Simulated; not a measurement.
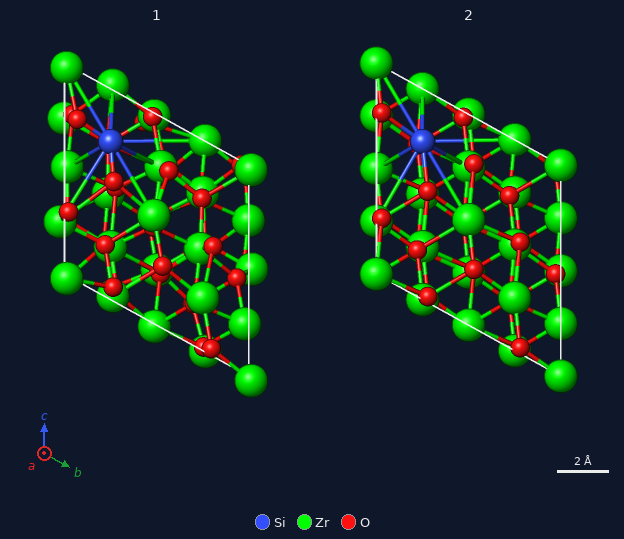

Two geometries of a defect cell of composition Zr15SiO32, drawn at one scale. One is the start of a relaxation, the other its converged end. The picture is a ball-and-stick view of the cell of the calculation, seen along the a axis.

Method: DFT PBE, scalar-relativistic, plane waves, PAW. Settings: plane-wave cutoff 420 eV; k-point mesh 2 × 2 × 2; occupations gaussian; smearing width 0.01 eV; mesh shifted by (0.5, 0.5, 0.5); no spin polarisation; atoms relaxed in a fixed cell; force threshold 0.025 eV/Å; at most 45 steps.

**Which one is relaxed?**

Structure 1 is the relaxed one. Case: Si on a Zr site (a), charge +0, atoms relaxed at the host's cell. The largest moves, 0.40 Å, are those of O atoms. By element the largest moves are O 0.40 Å, Zr 0.20 Å. Si stays in place. The cell doesn't change. Some distances before and after: O–Zr 2.431 → 2.852 Å, O–Si 2.077 → 1.677 Å, O–Si 2.431 → 2.800 Å, O–Zr 2.431 → 2.145 Å. Among the angles between lasting bonds that change: Zr–O–Zr 121.3° → 134.3°, Zr–O–Zr 109.1° → 119.9°, Zr–O–Zr 109.1° → 99.1°. After 9 accepted moves (10 points after the start) the energy has fallen by 4.292 eV per cell of the calculation. The largest force component goes from 2.7 to 0.0012 eV/Å. The line search rejected the trial step at point 6 of the run, counted from 0. The run took 4.5 min on 4 threads of Arm Neoverse V1, on a shared host, peak memory 2.1 GiB.
